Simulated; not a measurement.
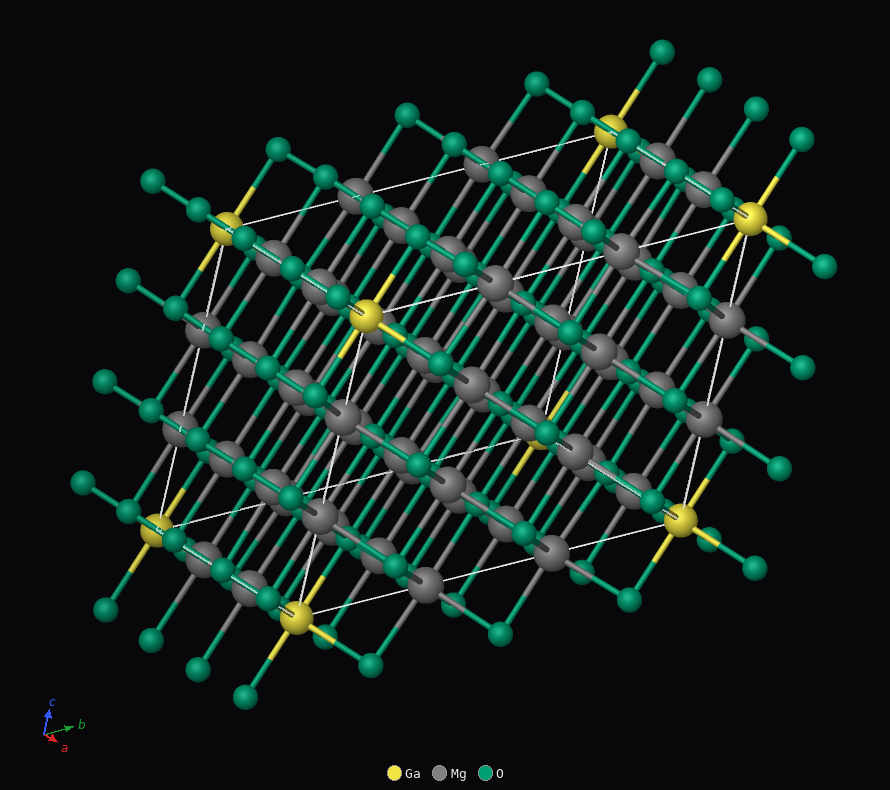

Ball-and-stick representation of a periodic structure, projected slightly off an axis. The wireframe shows the simulation cell. Some neighbours outside the box are added.

Edges and angles: a = 8.56 Å, b = 8.56 Å, c = 8.56 Å, α = 60.00°, β = 60.00°, γ = 60.00°.

The composition is Mg₂₆GaO₂₇.

Q: To which lattice type does it belong?

A: Face-centred cubic.

Q: What is the coordination of Mg?

A: Each Mg has six O in an octahedral arrangement at about 2.0 to 2.1 Å.

Q: What lies around Ga?

A: Each Ga has six O in an octahedral arrangement at about 2.0 Å.

Q: How do the bonded atoms link up through the crystal?

A: The bonds build a three-dimensional framework.

Its origin is a structure as deposited in the Crystallography Open Database, repeated into a supercell with a point defect put in. The atoms were relaxed in a fixed cell with DFT, PBE, plane-wave PAW, scalar-relativistic, frozen cores.

At this level of theory the cell isn't at rest (compressed, at 35 GPa), so its distances can differ from those at equilibrium, the more so the softer the solid.

Time and hardware: the run behind this (54 atoms in its input) took 21 s (wall time) on 4 threads of AMD EPYC 9R14 (Zen 4), with a peak memory of 2.8 GiB. The command was `dft run input.yaml --threads 4 --pin off --max-ram 8192MiB --backend cpu --events-out ev --progress --plain --runs-dir out`. The host was shared, and the program was a development build.
